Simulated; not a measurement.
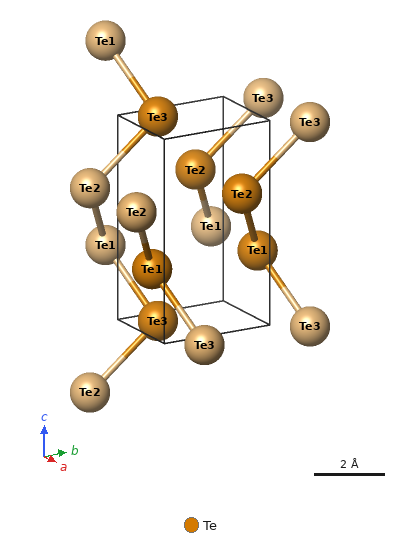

*The input geometry (ball-and-stick view of the cell of the calculation, seen slightly off an axis; neighbours outside the cell are drawn fainter; atoms are numbered from 1 in the order of the input).*

Te: single-point calculation

Te (P3₁21, 3 atoms in the cell), computed with DFT, PBE, paw_fr, spin-orbit coupling.

The structure derives from an entry of the Crystallography Open Database. Figures and captions count atoms from 1; the log counts them from 0 in places.

### The program's output
```
Warning: the atoms were moved onto the symmetric positions of the space group found under crystal.symmetry.tolerance 3.0e-4 (fractional; no operation is sought that the atoms, as they stand in a round, miss by more than twice it, and no atom is moved by as much as it), and the run uses the moved positions. Before a round's move an operation carried an atom to 3.97e-5 Å from where it should land, the largest such distance. Atom 1 (counting from 0) moved farthest, by 2.18e-4 Å; the longest move in fractions of the cell, of whichever atom, is 0.12 of the tolerance, in 1 round. To run the atoms as typed, lower crystal.symmetry.tolerance until the operations that they miss are no longer found, or set crystal.symmetry.detect: false (a key that needs symmetry detection or time reversal refuses this as the deck is read). The positions used, in the order of the run's atom list: position: [0.7364, 0.0, 0.3333333333333333]; position: [0.0, 0.7364, 0.6666666666666666]; position: [0.2636, 0.2636, 1.0]; The lattice was moved too: crystal.lattice misses the space group found at crystal.symmetry.tolerance 3.0e-4 in a digit that the deck types, which is why this is a warning: making the lattice exact moves one of its numbers by a whole unit of that number's last typed decimal, or more. The operation that it misses by the most changes a squared length by the fraction 3.63e-7. The run uses the lattice that is a stretch of the typed one, with no rotation, onto the one that keeps every operation to a double's rounding (on a very oblique basis the stretch itself rounds by more); the deck's lattice vector that moved farthest moved by 4.67e-7 Å. To run the lattice as typed, set crystal.symmetry.tolerance under 2.57e-9, the least fraction by which an operation that the lattice misses changes a squared length (the same key also sets how far an atom may lie from its image, so lowering it can lose operations that the atoms keep only within it), or set crystal.symmetry.detect: false, as for the atoms. crystal.lattice made exact, in Å and degrees: [[4.476922476832929, 2.886751303567685e-9, 0.0], [-2.2384612409164646, 3.8771285942674907, 0.0], [0.0, 0.0, 5.94880055]]. Pasted over the deck's crystal.lattice, beside positions in fractional coordinates, it runs the same cell (given as lengths and angles, that cell in the form's own orientation, a rigid turn of the misfit's size from the one run here, for which a checkpoint.post_process_only pass over this run's state can be refused: where this run relaxes nothing, give such a pass this deck's own crystal.lattice, as typed; behind a relaxation, as crystal.lattice, the state's own cell, identity.cell in its checkpoint.json), and a matrix so pasted ends this notice, except on a very skew basis of the lattice, where the rounding of the pasted numbers themselves can read as a misfit: the cell is then moved again, and that move is told again. The lattice as run is in this notice's lattice.as_run_ang field (Run.prep()["deck_notices"] in Python, the deck_notice line of an events file, deck_notices of dft run --dry-run=json, or deck_notices in record.json in the deck's checkpoint.write directory).
Engine: dft, x86_64-unknown-linux-gnu
Pseudopotentials: kind: paw_fr
Pseudopotential: Te, paw_fr, valence charge 16, recommended cutoff 420 eV (normal), Te.paw#standard-fr
Functional definition: PBE
  parameter kappa = 0.804
  parameter beta = 0.06672455060314922
  exchange = pbe_x(kappa = kappa, mu = beta*pi^2/3)
  correlation = pbe_c(beta = beta)
non-collinear run that drives no moment, with spin-orbit: no starting moment large enough to seed its density (crystal.atoms[].spin), no starting occupations that ask for one, no magnetisation constraint and no magnetic field, so the semilocal B_xc is pinned to zero
Crystal: 3 atoms, lattice volume = 103.257 Å³
Basis set: ecut = 420 eV, 2041 PW (Γ), exchange–correlation on 90×90×120 points (27 copies of the dense FFT grid, shifted against one another)
Bands: 58, of which v1, the nominal top of the filled ones, is band 48 counted from 1 (47 counted from 0)
Symmetry: 6 space group operations + 6 with time reversal
Magnetic group: BNS 152.34 (UNI 1264), of the structure as read, at distance tolerance 1.4e-3 Å
k-points: 12 of 75 (time reversal used)
Projection manifold: j_resolved (fully-relativistic pseudo-atomic orbitals)
Non-local potential: Te, projectors of the file, l = 0: 2, l = 1: 4, l = 2: 4, l = 3: 4
PAW form: soft (Blöchl's): semilocal exchange-correlation on the pseudo side does not see the compensation charge
PAW one-centre angular grid: Te, 590 points (default); XC on 64 Gauss nodes
Initial density: superposition of atomic densities (chi_scale 0.1, normalization cell)
Initial wavefunctions: pseudopotential atomic-orbital guess
Functional: x = pbe(κ = 0.804, μ = 0.2195149727645171), c = pbe(β = 0.06672455060314922)
SCF iter   1: F=—  HF=-20948.047216 eV  |F-HF|=—  |Δ(HF+E_count)|=         —  Δρ=1.55e-2  dr2=1.84e-1  dr2_m=0.00e0 (ungated)  ethr=3.10e-3  |M|=0.00e0 ∫|m|=0.00e0 μB  |m|>n=0.0e0 m-floor=0.0e0 τ_xc=0.0e0  β_m=0.30  ⟨swp⟩=13.0  Hψ=3832  notcnv=0
preconditioner: auto → Resta (q_TF=auto, 2.401 Å⁻¹)  ε∞=4.2  [insulator: Δε(μ)=0.740 eV  Ē_g=8.658 eV  σ=0.100 eV  W_gap=0.94  n_scr=22 (ndim 8)  ℏωp=15.5 eV  f_vac=0.013  D(μ)=0.07/eV (n_scr^D=0)  ε∞_Penn≈4.2]
spin=Noncollinear: Resta preconditioning applied to the charge; magnetization (m_x, m_y, m_z) channels mix plain (no charge-response kernel on spin).
SCF iter   2: F=—  HF=-20948.037810 eV  |F-HF|=—  |Δ(HF+E_count)|=   9.41e-3  Δρ=1.16e-2  dr2=1.01e-1  dr2_m=0.00e0 (ungated)  ethr=3.84e-4  |M|=0.00e0 ∫|m|=0.00e0 μB  |m|>n=0.0e0 m-floor=0.0e0 τ_xc=0.0e0  β_m=0.65  ⟨swp⟩=1.0  Hψ=804  notcnv=0
SCF iter   3: F=—  HF=-20948.031106 eV  |F-HF|=—  |Δ(HF+E_count)|=   6.70e-3  Δρ=1.16e-3  dr2=1.35e-3  dr2_m=0.00e0 (ungated)  ethr=2.10e-4  |M|=0.00e0 ∫|m|=0.00e0 μB  |m|>n=0.0e0 m-floor=0.0e0 τ_xc=0.0e0  β_m=0.65  ⟨swp⟩=2.9  Hψ=938  notcnv=0
SCF iter   4: F=—  HF=-20948.031420 eV  |F-HF|=—  |Δ(HF+E_count)|=   3.14e-4  Δρ=4.25e-4  dr2=2.07e-4  dr2_m=0.00e0 (ungated)  ethr=2.82e-6  |M|=0.00e0 ∫|m|=0.00e0 μB  |m|>n=0.0e0 m-floor=0.0e0 τ_xc=0.0e0  β_m=0.82  ⟨swp⟩=3.0  Hψ=1406  notcnv=0
SCF iter   5: F=—  HF=-20948.031608 eV  |F-HF|=—  |Δ(HF+E_count)|=   1.88e-4  Δρ=1.18e-4  dr2=2.13e-5  dr2_m=0.00e0 (ungated)  ethr=4.31e-7  |M|=0.00e0 ∫|m|=0.00e0 μB  |m|>n=0.0e0 m-floor=0.0e0 τ_xc=0.0e0  β_m=0.91  ⟨swp⟩=2.0  Hψ=906  notcnv=0
SCF iter   6: F=—  HF=-20948.031659 eV  |F-HF|=—  |Δ(HF+E_count)|=   5.06e-5  Δρ=2.53e-5  dr2=6.87e-7  dr2_m=0.00e0 (ungated)  ethr=4.43e-8  |M|=0.00e0 ∫|m|=0.00e0 μB  |m|>n=0.0e0 m-floor=0.0e0 τ_xc=0.0e0  β_m=0.96  ⟨swp⟩=2.0  Hψ=914  notcnv=0
SCF iter   7: F=-20948.031661 eV  HF=-20948.031661 eV  |F-HF|=4.23e-8  |Δ(HF+E_count)|=   1.76e-6  Δρ=5.59e-6  dr2=2.97e-8  dr2_m=0.00e0 (ungated)  ethr=2.08e-10  |M|=0.00e0 ∫|m|=0.00e0 μB  |m|>n=0.0e0 m-floor=0.0e0 τ_xc=0.0e0  ⟨swp⟩=9.5  Hψ=2876  notcnv=0
SCF 1 converged in 7 iterations: F = -20948.031661 eV  dr2 = 2.97e-8
  greatest PAW one-centre occupation: 0.998 electrons in one spin orbital (limit 2), on the Te atom at site 1 (counted from 0), in its partial waves of l = 2
SCF converged after 7 iterations
Magnetization: |M| = 0.0000 μB,  M = (+0.0000, +0.0000, +0.0000) μB
Absolute magnetization: 0.0000 μB (∫|m|)
  site 0: m = (+0.0000, +0.0000, +0.0000) μB, |m| = 0.0000 μB  (R = 1.17 Å)
  site 1: m = (+0.0000, +0.0000, +0.0000) μB, |m| = 0.0000 μB  (R = 1.17 Å)
  site 2: m = (+0.0000, +0.0000, +0.0000) μB, |m| = 0.0000 μB  (R = 1.17 Å)
Free energy (F): -20948.031661 eV
Harris-Foulkes:  -20948.031661 eV  (|F-HF|=4.23e-8)
Internal energy: -20948.027077 eV  (E = F + TS)
E sigma→0 (E₀):  -20948.029369 eV
Entropy (-TS):   -0.004584 eV (-1.528 meV/atom)
Fermi energy:    8.685265 eV
--- Per-component energies (eV) ---
  E_band       = -805.303080
  E_kinetic    = 541.185257
  E_local      = -3881.664759  (includes V_loc(G=0)·N_el)
  E_nonlocal   = -929.770894
  E_hartree    = 2457.740274
  E_xc         = -372.757730
  E_vxc        = -311.847695  (∫ρ·V_xc dr)
  E_paw        = -13994.916970  (= ΣΔE_a)
  E_vpaw       = -1138.676092  (= ΣTr[D̂ρ^β])
  E_aug_tail   = -0.000552  (compensation charges beyond the density's cutoff)
  E_ewald      = -4767.841703
  E_smearing   = -0.004584  (= −TS)
  E_closure    = 0.000000  (closes the sum)
  Σ components = -20948.031661   (vs F -20948.031661, Δ=0.00e0)
--- Forces (eV/Å), atoms counted from 1 ---
  atom   1  Te    -0.27342082    -0.00000000     0.00000000
  atom   2  Te     0.13671041    -0.23678938    -0.00000000
  atom   3  Te     0.13671041     0.23678938     0.00000000
  max |Σ_I F_I| component: 5.55e-17 eV/Å
--- Stress (GPa, compression-positive) ---
        1.552556       0.000000       0.000000
        0.000000       1.552556       0.000000
        0.000000       0.000000       1.927038
  P = ⅓ Tr σ = 1.6774 GPa (16.774 kbar)
--- Band table (eV; the first three rows and the last of 12) ---
  k-point 0: bands = ["-29.5757", "-29.5757", "-29.5649", "-29.5649", "-29.5424", "-29.5424", "-29.4111", "-29.4111", "-29.4042", "-29.4042", "-29.4022", "-29.4022", "-28.1524", "-28.1524", "-28.1369", "-28.1369", "-28.0841", "-28.0841", "-28.0110", "-28.0110", "-28.0025", "-28.0025", "-27.9740", "-27.9740", "-27.9326", "-27.9326", "-27.9180", "-27.9180", "-27.9167", "-27.9167", "-4.9907", "-4.9907", "-1.7193", "-1.7193", "-1.7182", "-1.7182", "5.3433", "5.3433", "5.5236", "5.5236", "5.9570", "5.9570", "6.9249", "6.9249", "6.9752", "6.9752", "7.8144", "7.8144", "9.2065", "9.2065", "9.8218", "9.8218", "10.3394", "10.3394", "13.5521", "13.5521", "13.5540", "13.5540"]
  k-point 1: bands = ["-29.5804", "-29.5762", "-29.5641", "-29.5515", "-29.5510", "-29.5425", "-29.4112", "-29.4088", "-29.4085", "-29.4054", "-29.4009", "-29.4003", "-28.1636", "-28.1574", "-28.1277", "-28.1105", "-28.1001", "-28.0891", "-28.0164", "-28.0132", "-27.9993", "-27.9876", "-27.9854", "-27.9748", "-27.9299", "-27.9265", "-27.9218", "-27.9206", "-27.9169", "-27.9158", "-4.5957", "-4.5936", "-3.4491", "-3.4460", "0.0198", "0.0232", "4.6638", "4.7047", "5.6691", "5.7670", "5.8231", "6.2323", "6.9986", "7.1397", "7.1540", "7.3868", "7.5740", "7.7917", "8.9738", "8.9953", "9.2502", "9.4235", "9.5365", "9.6165", "12.8151", "12.8325", "13.9305", "13.9613"]
  k-point 2: bands = ["-29.5756", "-29.5751", "-29.5649", "-29.5649", "-29.5425", "-29.5421", "-29.4122", "-29.4121", "-29.4035", "-29.4032", "-29.4019", "-29.4017", "-28.1520", "-28.1520", "-28.1371", "-28.1367", "-28.0843", "-28.0843", "-28.0104", "-28.0102", "-28.0017", "-28.0017", "-27.9758", "-27.9747", "-27.9356", "-27.9345", "-27.9180", "-27.9170", "-27.9155", "-27.9147", "-4.7390", "-4.7386", "-1.8236", "-1.8177", "-1.6505", "-1.6463", "4.1724", "4.2531", "4.7621", "4.9078", "5.3104", "5.5286", "7.1342", "7.3126", "7.3695", "7.6011", "7.7287", "7.8762", "9.3857", "9.4714", "9.6247", "9.6978", "10.1592", "10.2409", "12.7668", "12.8042", "13.6501", "13.6658"]
  k-point 11: bands = ["-29.5802", "-29.5765", "-29.5628", "-29.5516", "-29.5500", "-29.5424", "-29.4126", "-29.4115", "-29.4077", "-29.4066", "-29.3976", "-29.3976", "-28.1629", "-28.1573", "-28.1264", "-28.1103", "-28.0998", "-28.0892", "-28.0122", "-28.0089", "-27.9999", "-27.9886", "-27.9878", "-27.9780", "-27.9353", "-27.9319", "-27.9242", "-27.9223", "-27.9102", "-27.9098", "-3.6316", "-3.6245", "-2.8670", "-2.8592", "-1.4321", "-1.4242", "3.2747", "3.3262", "3.7354", "3.7937", "4.4650", "4.5324", "6.2605", "6.4092", "7.3218", "7.4671", "8.0708", "8.2656", "9.3821", "9.4477", "10.4214", "10.4823", "10.9543", "11.0261", "13.1700", "13.2131", "14.7940", "14.8389"]
```

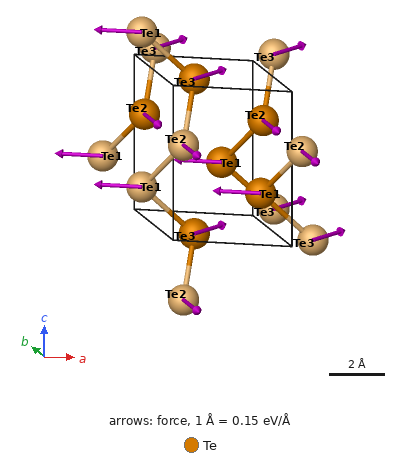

*Forces on the atoms as pink arrows (ball-and-stick view of the cell of the calculation, seen slightly off an axis; neighbours outside the cell are drawn fainter; atoms are numbered from 1 in the order of the input).*

The largest act on all 3 Te atoms (0.27 eV/Å). The geometry is not a stationary point of this energy.

This output came from the following input.

### Input file
```yaml
crystal:
  lattice:
    - [4.47692201, 0.0, 0.0]
    - [-2.23846101, 3.877129, 0.0]
    - [0.0, 0.0, 5.94880055]
  atoms:
    - { symbol: Te, position: [0.7364, 0.0, 0.3333] }
    - { symbol: Te, position: [0.0, 0.7364, 0.66663] }
    - { symbol: Te, position: [0.2636, 0.2636, 0.99997] }
  symmetry: { tolerance: 0.0003 }
kpoints:
  mp_grid: { grid: [5, 5, 3], shift: [0, 0, 0] }
magnetization:
  noncollinear: true
  spin_orbit: true
scf:
  occupations: { method: fermi_dirac }
hamiltonian:
  pseudopotentials: { kind: paw_fr }
  xc: pbe
basis:
  ecutwfc: 420
  xc_grid: 3
output:
  forces: true
  stress: true
  eigenvalues: true
```

Run as:
```bash
dft run input.yaml --threads 1 --pin off --max-ram 2560MiB --backend cpu --events-out ev --progress --plain --runs-dir out
```

### Results in brief

```json
{"quantity": "outcome", "value": "converged"}
{"quantity": "space group (tolerance 0.01 Å)", "value": "P3₁21 (152)"}
{"quantity": "electrons treated", "value": "48"}
{"quantity": "free energy", "value": "−20948.0317 eV"}
{"quantity": "Fermi energy", "value": "8.685 eV"}
{"quantity": "net moment of the cell", "value": "0.00 μB"}
{"quantity": "integrated absolute moment", "value": "0.00 μB"}
{"quantity": "pressure", "value": "1.68 GPa"}
{"quantity": "largest force (length of the vector)", "value": "0.273 eV/Å"}
{"quantity": "hardware", "value": "1 thread of Intel Xeon (Granite Rapids), 64 GiB of memory available, shared host"}
{"quantity": "wall time", "value": "8.9 s"}
{"quantity": "peak memory", "value": "0.61 GiB"}
```

Settings noted for this run: basis.xc_grid set to 3; hamiltonian.pseudopotentials set to {"kind": "paw_fr"} (from {"kind": "paw"}); magnetization set to {"noncollinear": true, "spin_orbit": true} (from {"spin_polarized": false}). The program warns: the structure was made exactly symmetric.
